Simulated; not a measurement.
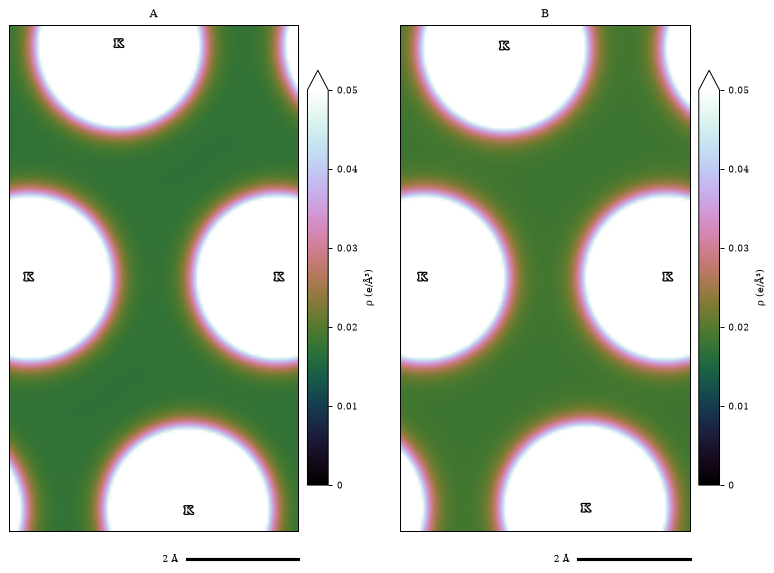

K. The valence electron density of two cells that differ in size and shape, on the (101̄) plane of each (indices in the axes of the calculation cell), at one length scale and on one colour scale; one has 65.5 and the other 69.6 Å³ an atom.

Computed without spin polarisation.

Level of theory: DFT PBE, scalar-relativistic, plane waves, PAW.

The larger cell:

```
K
1.0
    -2.53946    2.53946    2.69654
     2.53946   -2.53946    2.69654
     2.53946    2.53946   -2.69654
K
1
Cartesian
  0.0000 0.0000 0.0000
```

The smaller cell: a = 4.398 Å, b = 4.398 Å, c = 4.398 Å, α = 109.47°, β = 109.47°, γ = 109.47°.

**Which panel shows the smaller cell, and what does the compression change?**

Panel B is the smaller cell, by 6 % in volume. From the larger cell to the smaller, the shortest K–K contact goes from 4.49 to 4.40 Å, and the density at its midpoint from 0.02 to 0.02 e/Å³; the pressure goes from 0.2 to 0.5 GPa.

Timing: of two timed runs behind this (PBE single point), the shorter took 2.1 s of wall time and the longer 6.5 s, on one thread of virtual AMD Turin (Zen 5). The hosts were shared with other jobs. The program was a development build.
